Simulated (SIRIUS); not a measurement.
# Energy of GaN along an even scaling of the cell

System: GaN (2 atoms in the cell).
Method: Kohn-Sham DFT of a periodic cell, PBEsol, dojo-sr-pbesol-0.4.1-standard, no spin polarisation (SIRIUS 7.12.0).

The 7 runs differ only in the geometry, by an even scaling of the cell at fixed fractional positions. The structure derives from a Materials Project entry.

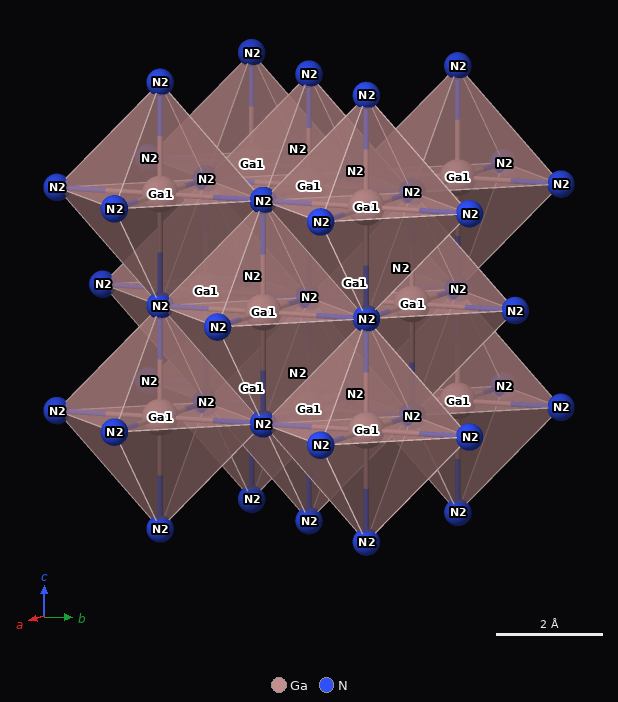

Figure 1. The structure of run 4 (polyhedral view of the cell 4 times as large as that of the calculation, set on its symmetry axes, seen slightly off an axis; polyhedra are completed across the faces of the cell; atoms are numbered from 1 in the order of the input). An atom can appear more than once, as a periodic image.

### Input of run 4
```
{
  "control": {
    "processing_unit": "cpu",
    "verbosity": 2,
    "num_bands_to_print": 16,
    "print_forces": true,
    "print_stress": true
  },
  "parameters": {
    "electronic_structure_method": "pseudopotential",
    "xc_functionals": ["XC_GGA_X_PBE_SOL", "XC_GGA_C_PBE_SOL"],
    "gk_cutoff": 9.2,
    "pw_cutoff": 18.4,
    "ngridk": [11, 11, 11],
    "shiftk": [0, 0, 0],
    "smearing": "fermi_dirac",
    "smearing_width": 0.0018374661,
    "num_bands": 16,
    "num_mag_dims": 0,
    "num_dft_iter": 100,
    "energy_tol": 1e-08,
    "density_tol": 1e-06
  },
  "iterative_solver": {
    "type": "davidson",
    "min_tolerance": 1e-10
  },
  "mixer": {
    "type": "anderson",
    "beta": 0.7,
    "max_history": 8
  },
  "settings": {
    "tol_ne": 1e-10,
    "pseudo_grid_cutoff": 6.5
  },
  "unit_cell": {
    "lattice_vectors": [
      [0.0, 4.035009361715, 4.035009361715],
      [4.035009361715, 0.0, 4.035009361715],
      [4.035009361715, 4.035009361715, 0.0]
    ],
    "atom_coordinate_units": "lattice",
    "atom_types": ["Ga", "N"],
    "atom_files": {
      "N": "N.json",
      "Ga": "Ga.json"
    },
    "atoms": {
      "Ga": [
        [0.0, 0.0, 0.0]
      ],
      "N": [
        [0.5, 0.5, 0.5]
      ]
    }
  }
}
```

Command:
```bash
upf_to_json N.upf
upf_to_json Ga.upf
OMP_NUM_THREADS=1 sirius.scf --input=sirius.json --output=out.json --task=0
```

Run 3 differs from it as follows:
```diff
-      [0.0, 4.035009361715, 4.035009361715],
-      [4.035009361715, 0.0, 4.035009361715],
-      [4.035009361715, 4.035009361715, 0.0]
+      [0.0, 4.007927946067, 4.007927946067],
+      [4.007927946067, 0.0, 4.007927946067],
+      [4.007927946067, 4.007927946067, 0.0]
```

### Results, with one run withheld

| run | volume per atom (Å³) | free energy per atom, from the lowest run given (meV) | pressure (GPa) | gap on the mesh (eV) |
| --- | --- | --- | --- | --- |
| 1 | 9.151 | 5.03 | 6.81 | 0.87 |
| 2 | 9.346 | 0.00 | 1.54 | 0.74 |
| 3 | 9.540 | ? | ? | ? |
| 4 | 9.735 | 7.42 | −7.33 | 0.49 |
| 5 | 9.930 | 18.61 | −11.04 | 0.37 |
| 6 | 10.124 | 34.03 | −14.30 | 0.25 |
| 7 | 10.319 | 53.17 | −17.15 | 0.15 |

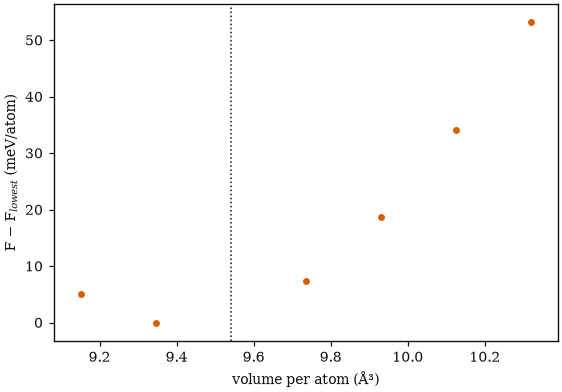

Figure 2. Free energy per atom of the runs given; the dotted line marks run 3.

What should run 3 give?

A cubic polynomial in V^(−2/3) (the Birch–Murnaghan form), fitted to the 6 runs given, misses them by at most 0.04 meV per atom. With x = V^(−2/3) − 0.21907 Å⁻², it reads F = 8.2563 − 3198.6 x + 2.9565e+05 x² + 5.623e+05 x³ (meV per atom). At run 3 it gives 1.01 meV per atom, and the run itself gives 1.02. The slope of the fit gives a pressure −dF/dV of −3.14 GPa there, and the run prints −3.15 GPa. The fit has its minimum at 9.407 Å³ per atom, where V d²F/dV² gives 232 GPa: the bulk modulus at this level, since symmetry fixes the shape and the positions. The gap on the mesh goes, without turning, from 0.87 eV in run 1 to 0.15 eV in run 7; run 3 has 0.61 eV. These are gaps of this functional on this mesh, which can miss the band edges; they aren't the measured gap.

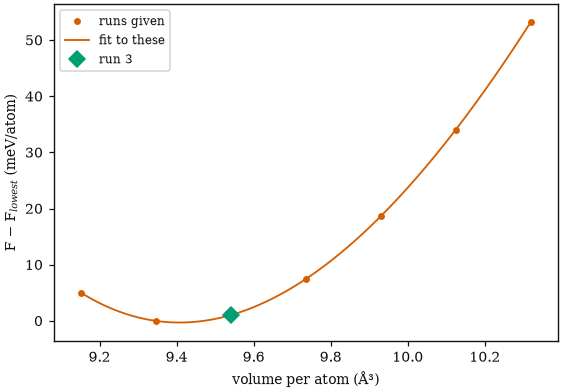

Figure 3. The fit and the withheld run.

### Some lines of the output (run 3)
```
[...]
[find] Free energy (E-TS)             :     -86.69893302 (Ha),    -173.39786605 (Ry)
[find] band gap (eV)                  :       0.60909195
[find] Efermi                         :       0.52776125
[find] Free energy (E-TS)             :     -86.69893303 (Ha),    -173.39786605 (Ry)
[find] band gap (eV)                  :       0.60887766
[find] Efermi                         :       0.52777014
[find] Total energy                   :     -86.69893188 (Ha),    -173.39786376 (Ry)
[find] band gap (eV)                  :       0.60921737
[find] Efermi                         :       0.52776421
[find] Total energy                   :     -86.69893188 (Ha),    -173.39786375 (Ry)
[find] band gap (eV)                  :       0.60917383
[find] Efermi                         :       0.52776477
[find] band gap (eV)                  :       0.60914653
[find] Efermi                         :       0.52776515
```

Timing: 7 timed runs behind this (PBEsol single point; inputs of 2 atoms) took 50 to 56 s of wall time each (median 54 s), on one thread of Intel Xeon Platinum 8175M (Skylake/Cascade Lake). The hosts were shared with other jobs, which can slow a run.
